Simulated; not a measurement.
RhH: geometry relaxation

The run: geometry relaxation of RhH (Fm-3m, 8 atoms in the cell). Method and program: DFT PBE, scalar-relativistic, plane waves, PAW, no spin polarisation.

The structure derives from a Materials Project entry. It belongs to a series of runs on one base structure; here: 0 of 4 Rh sites taken by Co, cell and atoms relaxed. Figures and captions count atoms from 1; the log counts them from 0 in places.

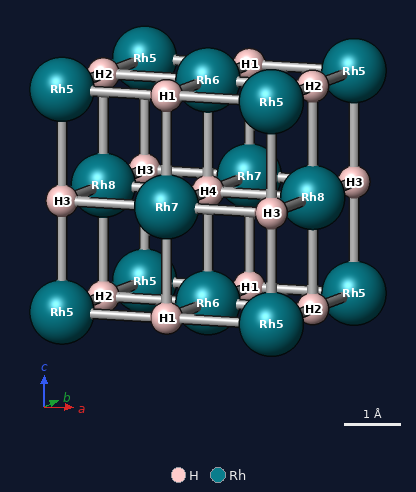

The structure as given in the input (ball-and-stick view of the cell of the calculation, seen slightly off an axis; atoms are numbered from 1 in the order of the input). Near neighbours in the crystal (not all of them lie inside the picture): H has 6 Rh at 2.02 Å; Rh has 6 H at 2.02 Å.

Input file
```yaml
crystal:
  lattice:
    - [4.0394565669, 0.0, 0.0]
    - [0.0, -4.0394565669, 0.0]
    - [0.0, 0.0, -4.0394565669]
  atoms:
    - { symbol: H, position: [0.5, 0.0, 0.0] }
    - { symbol: H, position: [0.0, 0.5, 0.0] }
    - { symbol: H, position: [0.0, 0.0, 0.5] }
    - { symbol: H, position: [0.5, 0.5, 0.5] }
    - { symbol: Rh, position: [0.0, 0.0, 0.0] }
    - { symbol: Rh, position: [0.5, 0.5, 0.0] }
    - { symbol: Rh, position: [0.5, 0.0, 0.5] }
    - { symbol: Rh, position: [0.0, 0.5, 0.5] }
basis:
  ecutwfc: 420
kpoints:
  mp_grid: { grid: [10, 10, 10] }
hamiltonian:
  xc: pbe
scf:
  occupations: { method: gaussian, width: 0.1 }
output:
  forces: true
  stress: true
  eigenvalues: true
relax:
  adjacent_minimum: "off"
  f_tol: 0.015
  max_steps: 60
  cell: { stress_tol: 0.15 }
```

Run on 1 thread of Arm Neoverse V1, 24 GiB of memory available, shared host.

Launched with:
```bash
dft run input.yaml --threads 1 --pin off --max-ram 2560MiB --backend cpu --events-out ev --progress --plain --runs-dir out
```

Output
```
Engine: dft, aarch64-unknown-linux-gnu
Pseudopotentials: kind: paw
Pseudopotential: H, paw, valence charge 1, recommended cutoff 420 eV (normal), H.paw
Pseudopotential: Rh, paw, valence charge 17, recommended cutoff 420 eV (normal), Rh.paw
Functional definition: PBE
  parameter kappa = 0.804
  parameter beta = 0.06672455060314922
  exchange = pbe_x(kappa = kappa, mu = beta*pi^2/3)
  correlation = pbe_c(beta = beta)
Crystal: 8 atoms, lattice volume = 65.913 Å³
Basis set: ecut = 420 eV, 1309 PW (Γ), exchange–correlation on 60×60×60 points (8 copies of the dense FFT grid, shifted against one another)
Bands: 44, of which v1, the nominal top of the filled ones, is band 36 counted from 1 (35 counted from 0)
Symmetry: 192 space group operations
Space group: Fm-3m (ITA 225), of the structure as read, at distance tolerance 4.0e-5 Å
k-points: 56 of 1000
Non-local potential: H, projectors of the file, l = 0: 2, l = 1: 1
Non-local potential: Rh, projectors of the file, l = 0: 3, l = 1: 2, l = 2: 2, l = 3: 1
PAW form: soft (Blöchl's): semilocal exchange-correlation on the pseudo side does not see the compensation charge
PAW one-centre angular grid: H, 110 points (default); XC on 64 Gauss nodes
PAW one-centre angular grid: Rh, 590 points (default); XC on 64 Gauss nodes
Initial density: superposition of atomic densities (neutral atoms: chi_scale 0, normalization atom), corrected by the library's trained network
Initial wavefunctions: pseudopotential atomic-orbital guess
Functional: x = pbe(κ = 0.804, μ = 0.2195149727645171), c = pbe(β = 0.06672455060314922)
SCF iter   1: F=—  HF=-25674.588912 eV  |F-HF|=—  |Δ(HF+E_count)|=         —  Δρ=6.69e-3  dr2=6.59e-3  ethr=1.77e-3  ⟨swp⟩=5.2  Hψ=7989  notcnv=0  defer=17
preconditioner: auto → Kerker (q_TF=auto, 2.769 Å⁻¹)  [metal: Δε(μ)=0.018 eV  Ē_g=7.446 eV  σ=0.100 eV  W_gap=0.10  n_scr=26 (ndim 8)  ℏωp=28.9 eV  f_vac=0.000  D(μ)=11.29/eV (n_scr^D=178)]
SCF iter   2: F=—  HF=-25674.595480 eV  |F-HF|=—  |Δ(HF+E_count)|=   6.57e-3  Δρ=3.54e-3  dr2=1.44e-3  ethr=9.15e-6  ⟨swp⟩=2.1  Hψ=4029  notcnv=0  defer=17
SCF iter   3: F=—  HF=-25674.597183 eV  |F-HF|=—  |Δ(HF+E_count)|=   1.70e-3  Δρ=4.64e-4  dr2=3.43e-5  ethr=2.01e-6  ⟨swp⟩=2.3  Hψ=3592  notcnv=0  defer=17
SCF iter   4: F=—  HF=-25674.597183 eV  |F-HF|=—  |Δ(HF+E_count)|=   4.15e-7  Δρ=6.68e-5  dr2=1.01e-6  ethr=4.77e-8  ⟨swp⟩=2.1  Hψ=3237  notcnv=0  defer=17
iter 5 did not close the SCF: its close was put off for the readings that it lacked (scf_convergence_deferred on its scf_iter line)
SCF iter   5: F=-25674.597184 eV  HF=-25674.597184 eV  |F-HF|=1.08e-9  |Δ(HF+E_count)|=   6.35e-7  Δρ=7.97e-6  dr2=2.62e-8  ethr=1.40e-9  ⟨swp⟩=2.1  Hψ=3323  notcnv=0  defer=17
SCF iter   6: F=-25674.597184 eV  HF=-25674.597184 eV  |F-HF|=2.18e-10  |Δ(HF+E_count)|=   1.48e-9  Δρ=2.00e-6  dr2=1.36e-9  ethr=3.64e-11  ⟨swp⟩=5.0  Hψ=8302  notcnv=0
SCF 1 converged in 6 iterations: F = -25674.597184 eV  dr2 = 1.36e-9
  greatest PAW one-centre occupation: 1.000 electrons in one spin orbital (limit 2), on the Rh atom at site 7 (counted from 0), in its partial waves of l = 0
relax step   1: F+E_penalty+E_count = -25674.59718369 eV  Δ(F+E_penalty+E_count) = +0.000e0 eV  max|allowed force component| = 7.093e-29 eV/Å  Δτ_max = 0.0000 Å  P = +0.042 GPa  Ω = 65.913 Å³  (6 SCF iters, dr2 threshold 1.00e-7 eV, accepted)
Initial density: handed on by an earlier stage of this run
Initial wavefunctions: pseudopotential atomic-orbital guess (no wavefunctions were taken with the density)
iter 1 solved again at ethr=4.21e-8 eV; its pass at ethr=3.10e-3 eV (dr2=3.03e-5 eV) is discarded
SCF iter   1: F=—  HF=-25674.597198 eV  |F-HF|=—  |Δ(HF+E_count)|=         —  Δρ=2.18e-6  dr2=1.34e-9  ethr=4.21e-8  ⟨swp⟩=3.0  Hψ=13901  notcnv=0
eigensolver tolerance schedule: the retry pair's looser diagonalisation over-reported the residual by 22571.67 of it (diagonalisation noise at 0.44 of the residual, at the tolerance the schedule requests for it); recorded, not acted on — ethr = c·dr2/N_el stays at c = 1.0e-1
SCF iter   2: F=—  HF=-25674.597184 eV  |F-HF|=—  |Δ(HF+E_count)|=   1.39e-5  Δρ=1.33e-6  dr2=5.82e-10  ethr=1.87e-12  ⟨swp⟩=3.0  Hψ=6495  notcnv=0
iter 3 did not close the SCF: its close was put off for the readings that it lacked (scf_convergence_deferred on its scf_iter line)
SCF iter   3: F=-25674.597184 eV  HF=-25674.597184 eV  |F-HF|=1.82e-11  |Δ(HF+E_count)|=  1.93e-10  Δρ=5.32e-7  dr2=1.16e-10  ethr=1.00e-12  ⟨swp⟩=1.5  Hψ=2507  notcnv=0
iter 4 did not close the SCF: its close was put off for the readings that it lacked (scf_convergence_deferred on its scf_iter line)
SCF iter   4: F=-25674.597184 eV  HF=-25674.597184 eV  |F-HF|=1.09e-11  |Δ(HF+E_count)|=  3.64e-11  Δρ=1.21e-7  dr2=3.71e-12  ethr=1.00e-12  ⟨swp⟩=1.0  Hψ=2464  notcnv=0
iter 5 did not close the SCF: its close was put off for the readings that it lacked (scf_convergence_deferred on its scf_iter line)
SCF iter   5: F=-25674.597184 eV  HF=-25674.597184 eV  |F-HF|=3.64e-12  |Δ(HF+E_count)|=  3.64e-12  Δρ=7.63e-8  dr2=7.10e-13  ethr=1.00e-12  ⟨swp⟩=1.0  Hψ=2464  notcnv=0
iter 6 did not close the SCF: its close was put off for the readings that it lacked (scf_convergence_deferred on its scf_iter line)
SCF iter   6: F=-25674.597184 eV  HF=-25674.597184 eV  |F-HF|=7.28e-12  |Δ(HF+E_count)|=  3.64e-12  Δρ=3.01e-8  dr2=1.15e-13  ethr=1.00e-12  ⟨swp⟩=1.0  Hψ=2464  notcnv=0
SCF iter   7: F=-25674.597184 eV  HF=-25674.597184 eV  |F-HF|=0.00e0  |Δ(HF+E_count)|=  3.64e-12  Δρ=1.05e-8  dr2=1.50e-14  ethr=1.00e-12  ⟨swp⟩=1.0  Hψ=5152  notcnv=0
SCF 2 converged in 7 iterations: F = -25674.597184 eV  dr2 = 1.50e-14
relax step   2: F+E_penalty+E_count = -25674.59718369 eV  Δ(F+E_penalty+E_count) = -3.420e-10 eV  max|allowed force component| = 1.236e-29 eV/Å  Δτ_max = 0.0000 Å  P = +0.042 GPa  Ω = 65.913 Å³  stress off target by 4.16e-2 GPa  SCF on the basis re-selected at this cell (its energy is not comparable with the rows above)  (7 SCF iters)
```

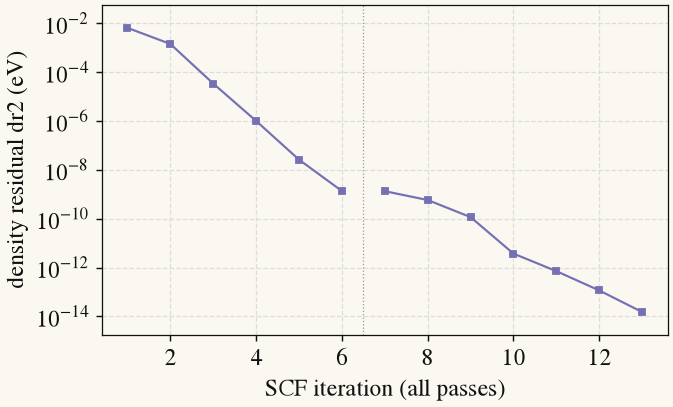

Convergence of the self-consistent field: density residual dr2 against the SCF iteration. The dotted lines part the SCF passes of the relaxation: geometry steps, rejected trials and re-solves on a re-selected basis. The passes take 6 and 7 iterations.

```
basis re-selected at this cell: Δ(F+E_penalty+E_count) = -3.420e-10 eV, ΔP = +0.000 GPa vs the last step (what re-selecting the basis moved, of the pressure what is left beyond the Pulay correction that the steps carried, after the strain that the cell walked since its last selection, with what the two solves' SCF thresholds leave and, on support functions, any second-order correction that the steps lacked; it is no measure of the basis error at this ecutwfc). This SCF's stress stands 4.16e-2 GPa from its target on what of the cell is left free (relax.cell.stress_tol is 1.50e-1 GPa) and its largest allowed force component is 1.24e-29 eV/Å (relax.f_tol is 1.50e-2 eV/Å): within both
SCF converged after 7 iterations
Free energy (F): -25674.597184 eV
Harris-Foulkes:  -25674.597184 eV  (|F-HF|=0.00e0)
Internal energy: -25674.540737 eV  (E = F + TS)
E sigma→0 (E₀):  -25674.568960 eV
Entropy (-TS):   -0.056446 eV (-7.056 meV/atom)
Fermi energy:    19.435091 eV
--- Per-component energies (eV) ---
  E_band       = -480.393954
  E_kinetic    = 2352.601719
  E_local      = -6864.214260  (includes V_loc(G=0)·N_el)
  E_nonlocal   = 1430.829753
  E_hartree    = 2427.491654
  E_xc         = -924.019074
  E_vxc        = -1161.639691  (∫ρ·V_xc dr)
  E_paw        = -14353.626803  (= ΣΔE_a)
  E_vpaw       = -1092.955129  (= ΣTr[D̂ρ^β])
  E_aug_tail   = 0.000347  (compensation charges beyond the density's cutoff)
  E_ewald      = -9743.604074
  E_smearing   = -0.056446  (= −TS)
  E_closure    = 0.000000  (closes the sum)
  Σ components = -25674.597184   (vs F -25674.597184, Δ=0.00e0)
--- Forces (eV/Å), atoms counted from 1 ---
  atom   1  H      0.00000000     0.00000000     0.00000000
  atom   2  H      0.00000000     0.00000000    -0.00000000
  atom   3  H      0.00000000     0.00000000     0.00000000
  atom   4  H      0.00000000     0.00000000    -0.00000000
  atom   5  Rh    -0.00000000    -0.00000000     0.00000000
  atom   6  Rh     0.00000000    -0.00000000    -0.00000000
  atom   7  Rh     0.00000000    -0.00000000    -0.00000000
  atom   8  Rh    -0.00000000     0.00000000    -0.00000000
  max |Σ_I F_I| component: 2.31e-29 eV/Å
--- Stress (GPa, compression-positive) ---
        0.041620       0.000000       0.000000
        0.000000       0.041620       0.000000
       -0.000000      -0.000000       0.041620
  P = ⅓ Tr σ = 0.0416 GPa (0.416 kbar)
--- Band table (eV; the first three rows and the last of 56) ---
  k-point 0: bands = ["-59.0581", "-58.9875", "-58.9875", "-58.9875", "-27.1436", "-27.1436", "-27.1436", "-26.9101", "-26.9101", "-26.9101", "-26.9101", "-26.9101", "-26.9101", "-26.7572", "-26.7572", "-26.7572", "8.7346", "10.7514", "10.7514", "10.7514", "14.3479", "14.3479", "14.3479", "16.6486", "16.6486", "16.6486", "18.1442", "18.1442", "19.3441", "19.3441", "19.3441", "19.8736", "19.8736", "19.8736", "19.8736", "19.8736", "19.8736", "20.9577", "20.9577", "20.9577", "25.1143", "25.1143", "25.1143", "29.4188"]
  k-point 1: bands = ["-59.0564", "-58.9893", "-58.9875", "-58.9875", "-27.1380", "-27.1380", "-27.1349", "-26.9159", "-26.9159", "-26.9106", "-26.9106", "-26.9064", "-26.9064", "-26.7674", "-26.7610", "-26.7610", "8.8387", "10.7926", "10.8282", "10.8282", "14.3945", "14.4114", "14.4114", "16.5788", "16.7008", "16.7008", "18.0538", "18.1711", "19.2060", "19.2060", "19.2188", "19.2188", "19.3118", "19.7418", "19.7418", "19.8738", "19.8738", "20.3613", "21.6945", "21.6945", "25.0051", "25.0051", "25.6375", "28.9937"]
  k-point 2: bands = ["-59.0514", "-58.9943", "-58.9875", "-58.9875", "-27.1216", "-27.1216", "-27.1092", "-26.9327", "-26.9327", "-26.9120", "-26.9120", "-26.8956", "-26.8956", "-26.7967", "-26.7719", "-26.7719", "9.1388", "10.8916", "11.0413", "11.0413", "14.5317", "14.6018", "14.6018", "16.3818", "16.8569", "16.8569", "17.8002", "18.2496", "18.2649", "18.2649", "18.8662", "18.8662", "19.1911", "19.2191", "19.3898", "19.3898", "19.8745", "19.8745", "22.8392", "22.8392", "24.7388", "24.7388", "26.5455", "28.3636"]
  k-point 55: bands = ["-59.0049", "-59.0049", "-59.0049", "-59.0049", "-27.1758", "-27.1758", "-27.1758", "-27.1758", "-26.8142", "-26.8142", "-26.8142", "-26.8142", "-26.8142", "-26.8142", "-26.8142", "-26.8142", "13.7695", "13.7695", "13.7695", "13.7695", "14.0332", "14.0332", "14.0332", "14.0332", "16.3174", "16.3174", "16.3174", "16.3174", "16.3174", "16.3174", "16.3174", "16.3174", "19.4550", "19.4550", "19.4550", "19.4550", "19.4550", "19.4550", "19.4550", "19.4550", "25.3346", "25.3346", "25.3346", "25.3346"]
--- Relaxed structure (1 steps of the walk, 1 accepted, 1 SCFs on fresh bases) ---
  F+E_penalty+E_count = -25674.59718369 eV   max|allowed force component| = 1.236e-29 eV/Å   (the final SCF, on the basis selected at the relaxed cell)
  cell:  # Å, volume = 65.9127 Å³
    - [4.0394565669, 0.0, 0.0]
    - [0.0, -4.0394565669, 0.0]
    - [0.0, 0.0, -4.0394565669]
  atoms:
    - { symbol: H, position: [0.5, 0.0, 0.0] }
    - { symbol: H, position: [0.0, 0.5, 0.0] }
    - { symbol: H, position: [0.0, 0.0, 0.5] }
    - { symbol: H, position: [0.5, 0.5, 0.5] }
    - { symbol: Rh, position: [0.0, 0.0, 0.0] }
    - { symbol: Rh, position: [0.5, 0.5, 0.0] }
    - { symbol: Rh, position: [0.5, 0.0, 0.5] }
    - { symbol: Rh, position: [0.0, 0.5, 0.5] }
```

Trajectory as extended XYZ (Å, eV, eV/Å), 2 frames, from step=1 to step=2
```
8
Lattice="4.0395 0.0000 0.0000 0.0000 -4.0395 0.0000 0.0000 0.0000 -4.0395" Properties=species:S:1:pos:R:3:forces:R:3 step=1 energy=-25674.59718 pressure_GPa=0.04
H     2.0197    0.0000    0.0000    0.0000   0.0000   0.0000
H     0.0000   -2.0197    0.0000    0.0000   0.0000   0.0000
H     0.0000    0.0000   -2.0197    0.0000   0.0000   0.0000
H     2.0197   -2.0197   -2.0197    0.0000   0.0000   0.0000
Rh    0.0000    0.0000    0.0000    0.0000   0.0000   0.0000
Rh    2.0197   -2.0197    0.0000    0.0000   0.0000   0.0000
Rh    2.0197    0.0000   -2.0197    0.0000   0.0000   0.0000
Rh    0.0000   -2.0197   -2.0197    0.0000   0.0000   0.0000
8
Lattice="4.0395 0.0000 0.0000 0.0000 -4.0395 0.0000 0.0000 0.0000 -4.0395" Properties=species:S:1:pos:R:3:forces:R:3 step=2 energy=-25674.59718 pressure_GPa=0.04
H     2.0197    0.0000    0.0000    0.0000   0.0000   0.0000
H     0.0000   -2.0197    0.0000    0.0000   0.0000   0.0000
H     0.0000    0.0000   -2.0197    0.0000   0.0000   0.0000
H     2.0197   -2.0197   -2.0197    0.0000   0.0000   0.0000
Rh    0.0000    0.0000    0.0000    0.0000   0.0000   0.0000
Rh    2.0197   -2.0197    0.0000    0.0000   0.0000   0.0000
Rh    2.0197    0.0000   -2.0197    0.0000   0.0000   0.0000
Rh    0.0000   -2.0197   -2.0197    0.0000   0.0000   0.0000
```

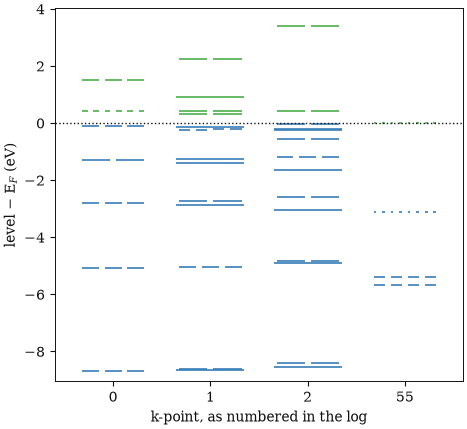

Kohn–Sham levels near the Fermi level (dotted) at the few k-points that the log prints; levels within 0.02 eV of each other stand side by side. The system is metallic on the full mesh.

Results in brief

- outcome: converged
- space group (tolerance 0.01 Å): Fm-3m (225)
- electrons treated: 72
- free energy: −25674.5972 eV
- Fermi energy: 19.435 eV
- gap on the k-point mesh: none (metallic)
- pressure: 0.04 GPa
- final volume: 65.91 Å³
- largest force (length of the vector) at the end: under 0.001 eV/Å
- final cell: a = 4.039 Å, b = 4.039 Å, c = 4.039 Å, α = 90.00°, β = 90.00°, γ = 90.00°
- wall time: 20 s
- peak memory: 0.4 GiB
